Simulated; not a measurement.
## Electronic structure of Si23NiC24 (cell charge +1, with a compensating background) (cell with a defect) in real space

The calculation's input:

```
crystal:
  lattice:
    - [-6.1838730361, 0.0, -5.0742922873]
    - [3.0919365181, 5.3553911431, -5.0742922873]
    - [3.0919365181, -5.3553911431, -5.0742922873]
  atoms:
    - { symbol: Ni, position: [0.6661251022, 0.3327917688, 0.4994584355], spin: 3.0 }
    - { symbol: Si, position: [0.333341483, 8.1497e-06, 0.1666748163] }
    - { symbol: Si, position: [0.5011020267, 0.1638158149, 0.8325380107] }
    - { symbol: Si, position: [-0.0007953227, 0.1677686934, 0.3304824816] }
    - { symbol: Si, position: [0.4971491483, 0.665871344, 0.33443536] }
    - { symbol: Si, position: [0.1672559171, 0.333916203, -0.0006376112] }
    - { symbol: Si, position: [0.8311516593, -0.0014209588, 0.6679109206] }
    - { symbol: Si, position: [0.6672495363, 0.8326957222, 0.0005892504] }
    - { symbol: Si, position: [0.3319123745, 0.5012442539, 0.6644849926] }
    - { symbol: Si, position: [0.1660290555, 0.8339225837, 0.5005828697] }
    - { symbol: Si, position: [0.8345775873, 0.497818326, 0.1652457078] }
    - { symbol: Si, position: [0.0005565905, 0.6672232572, 0.8338899239] }
    - { symbol: Si, position: [0.3319296528, 0.1674053082, 0.5023962142] }
    - { symbol: Si, position: [0.0007422489, 0.8332987602, 0.1672077552] }
    - { symbol: Si, position: [0.1666320935, 0.0005410885, 0.8340755822] }
    - { symbol: Si, position: [0.6690628808, -0.0014036806, 0.3340719749] }
    - { symbol: Si, position: [0.1666491944, 0.5002626858, 0.3330094719] }
    - { symbol: Si, position: [0.8335960192, 0.1663428052, -1.74723e-05] }
    - { symbol: Si, position: [0.4996761386, 0.8333158611, 0.6669293525] }
    - { symbol: Si, position: [0.3338744219, 0.6674089156, -3.45732e-05] }
    - { symbol: Si, position: [0.000388253, 0.334737676, 0.6681400411] }
    - { symbol: Si, position: [0.8348067078, 0.6670549197, 0.5014043427] }
    - { symbol: Si, position: [0.5007386416, 0.3357295475, 0.1652629861] }
    - { symbol: Si, position: [0.6680710094, 0.5014733745, 0.8337215864] }
    - { symbol: C, position: [0.5381252431, 0.2047919098, 0.3714585765] }
    - { symbol: C, position: [0.2084227941, 0.8750894607, 0.0417561274] }
    - { symbol: C, position: [0.3744804853, 0.0409605751, 0.7085951011] }
    - { symbol: C, position: [0.8752617678, 0.041147152, 0.2076272417] }
    - { symbol: C, position: [0.3742939084, 0.5419284344, 0.2078138186] }
    - { symbol: C, position: [0.0414957985, 0.2082218771, 0.8751675441] }
    - { symbol: C, position: [0.7078529271, 0.8739078998, 0.5420156272] }
    - { symbol: C, position: [0.5415552104, 0.7085008774, 0.8748291319] }
    - { symbol: C, position: [0.2072412331, 0.3753489606, 0.5411862604] }
    - { symbol: C, position: [0.0418342107, 0.7081624652, 0.3748885438] }
    - { symbol: C, position: [0.7086822939, 0.3745195937, 0.0405745664] }
    - { symbol: C, position: [0.8755646936, 0.5422313603, 0.708898027] }
    - { symbol: C, position: [0.5393524662, 0.3760605912, 0.7122187433] }
    - { symbol: C, position: [0.2076931093, 0.0422938046, 0.375400743] }
    - { symbol: C, position: [0.3756271379, 0.2087340763, 0.0410264426] }
    - { symbol: C, position: [0.8788854099, 0.2060191329, 0.5427272578] }
    - { symbol: C, position: [0.3739705336, 0.7089023635, 0.5417012402] }
    - { symbol: C, position: [0.0422356969, 0.3750345736, 0.2073038669] }
    - { symbol: C, position: [0.7083679069, 0.0406372002, 0.8755690302] }
    - { symbol: C, position: [0.5420674097, 0.8743597759, 0.2089604712] }
    - { symbol: C, position: [0.2091892446, 0.541923459, 0.8746607158] }
    - { symbol: C, position: [0.0413273825, 0.8758559112, 0.7085901256] }
    - { symbol: C, position: [0.7093939245, 0.5455520766, 0.3726857995] }
    - { symbol: C, position: [0.8752567923, 0.7079940492, 0.0425225779] }
  host:
    lattice:
      - [3.0919365181, 0.0, 0.0]
      - [-1.545968259, 2.6776955715, 0.0]
      - [0.0, 0.0, 5.0742922873]
    atoms:
      - { symbol: Si, position: [0.3333333333, 0.6666666667, 0.4995817071] }
      - { symbol: Si, position: [0.6666666667, 0.3333333333, 0.9995817071] }
      - { symbol: C, position: [0.3333333333, 0.6666666667, 0.8754182929] }
      - { symbol: C, position: [0.6666666667, 0.3333333333, 0.3754182929] }
total_charge: 1
basis:
  ecutwfc: 420
  xc_grid: 2
kpoints:
  mp_grid: { grid: [2, 2, 2], shift: [0.5, 0.5, 0.5] }
hamiltonian:
  xc: pbe
scf:
  occupations: { method: gaussian, width: 0.01 }
output:
  forces: true
  stress: false
  eigenvalues: true
  populations: true
  charged_corrections:
    defect_position: [0.6668061, 0.33347276, 0.50013943]
    epsilon: [[10.2135, 0.0, 0.0], [0.0, 10.2135, 0.0], [0.0, 0.0, 11.3833]]
  write_density: true
  write_potential: true
  elf: true
  volumetric_format: npy
magnetization:
  spin_polarized: true
relax:
  adjacent_minimum: "off"
  f_tol: 0.025
  max_steps: 45
```

Run with:

```sh
dft run input.yaml --threads 4 --pin off --max-ram 6144MiB --backend cpu --events-out ev --progress --plain --runs-dir out
```

The fields are those of the relaxed geometry.

Spin-polarised.

These are results of an electronic-structure code, DFT PBE, scalar-relativistic, plane waves, PAW, not measurements.

The density is the valence pseudo-density of a PAW calculation; it isn't the true density close to the nuclei.

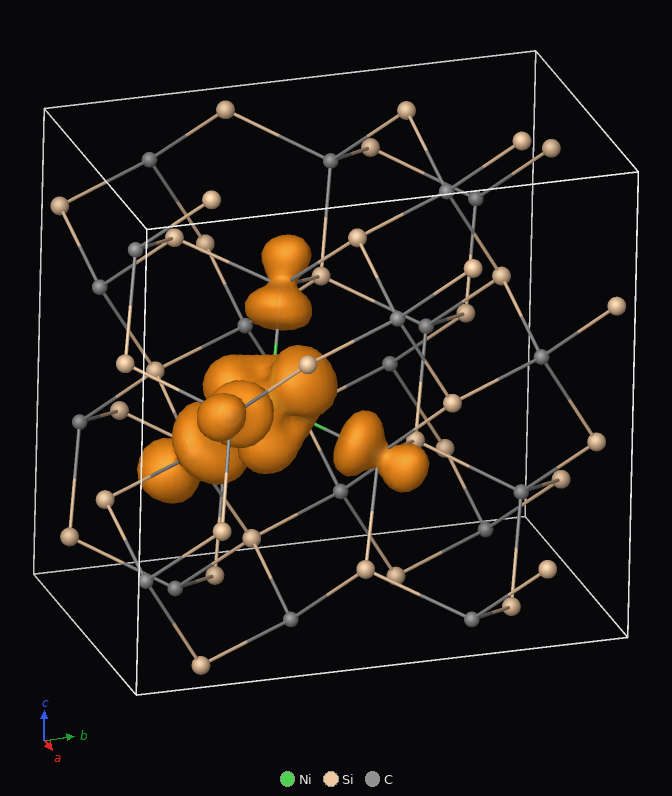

Figure 1. Isosurface of the spin density (up minus down) at +0.02 e/Å³ (orange), seen slightly off an axis. Sticks mark near contacts.

Question: Which atoms carry the moments, and with what signs?

Answer: The largest spin moments sit on Ni: +0.4 μB in one cell of 48 atoms, with smaller moments on C (up to +0.07 μB): with much of the spin spread outside that site. The cell of the calculation (48 atoms) carries 1.0 μB of net spin moment.

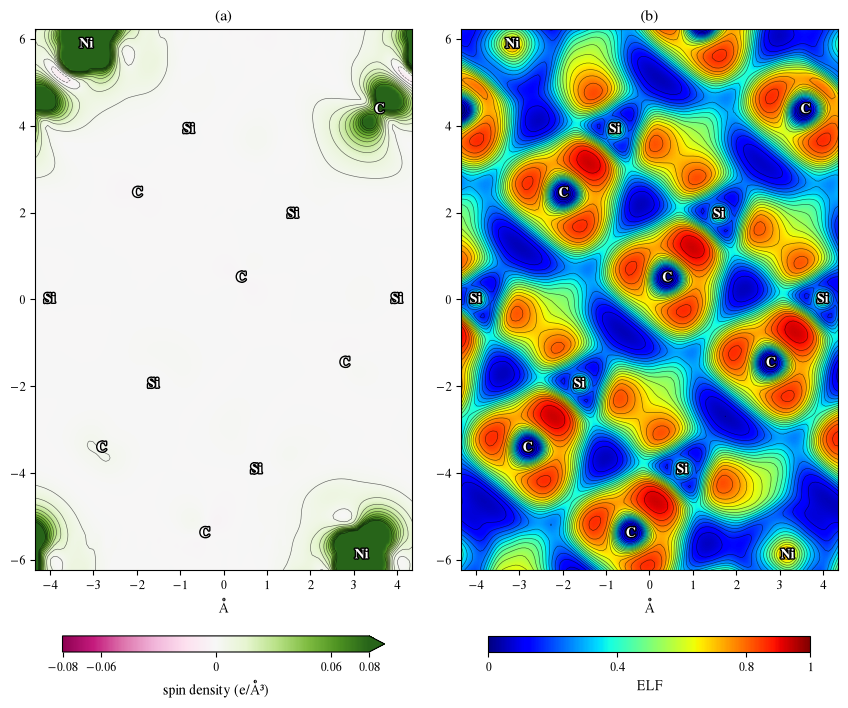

Figure 2. (a) spin density; (b) electron localisation function on the (011̄) plane of the calculation cell.

Question: Describe what can be read from this map.

Answer:
- Atoms in the plane: Ni, Si and C.
- Atoms just off the plane (Si, 0.9 Å away and C, 0.9 Å away) can leave unmarked features too.
- Si–C (1.90 Å): the ELF peaks at about 0.95 between the atoms: localised, covalent bonding.
- The features right at Ni lie inside the PAW spheres, where the map follows smoothed inner orbitals and isn't to be read closely.

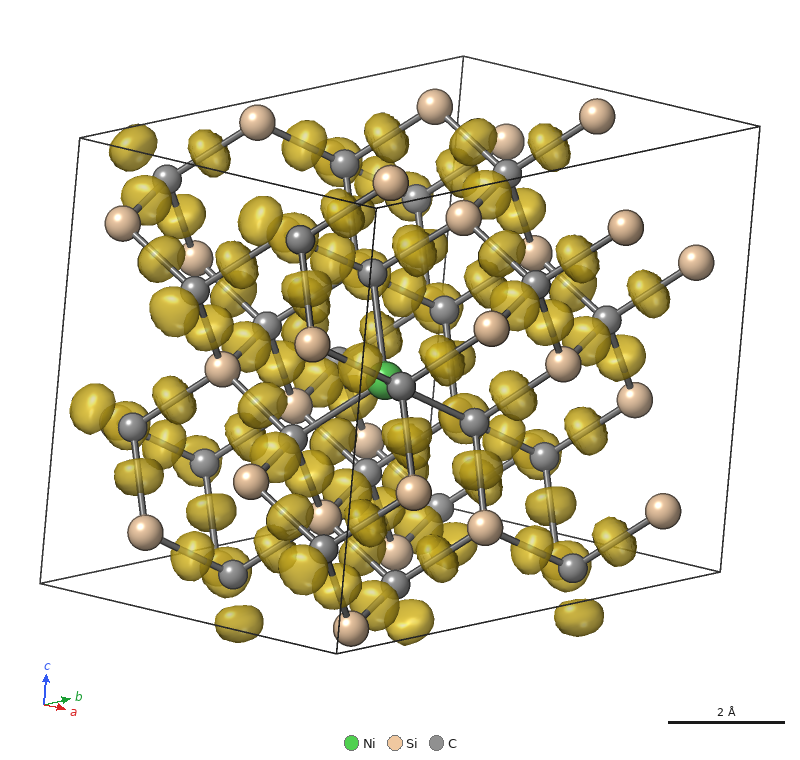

Figure 3. Isosurface of the electron localisation function at 0.85 (yellow), seen at an oblique angle. Core shells and regions of very low density are left out. Sticks mark near contacts.

Question: Identify the bonds, lone pairs and shells in this picture.

Answer: At this value the surface marks out 92 regions between bonded C–Si atoms (shared pairs), counted in one cell of 48 atoms. Regions shared between cells count once. Along the contacts the grid gives the following. Si–C (1.88 Å): the ELF peaks at about 0.95 between the atoms, as expected for a covalent bond. Ni–C (1.93 Å): the ELF peaks at about 0.80 in the valence shell of C, 0.7 Å from its nucleus, and is about 0.45 at the midpoint.

Run time: the PBE relaxation behind this (48 atoms in its input) took 21 s of wall time on 4 threads (processor not recorded). The program was a development build.
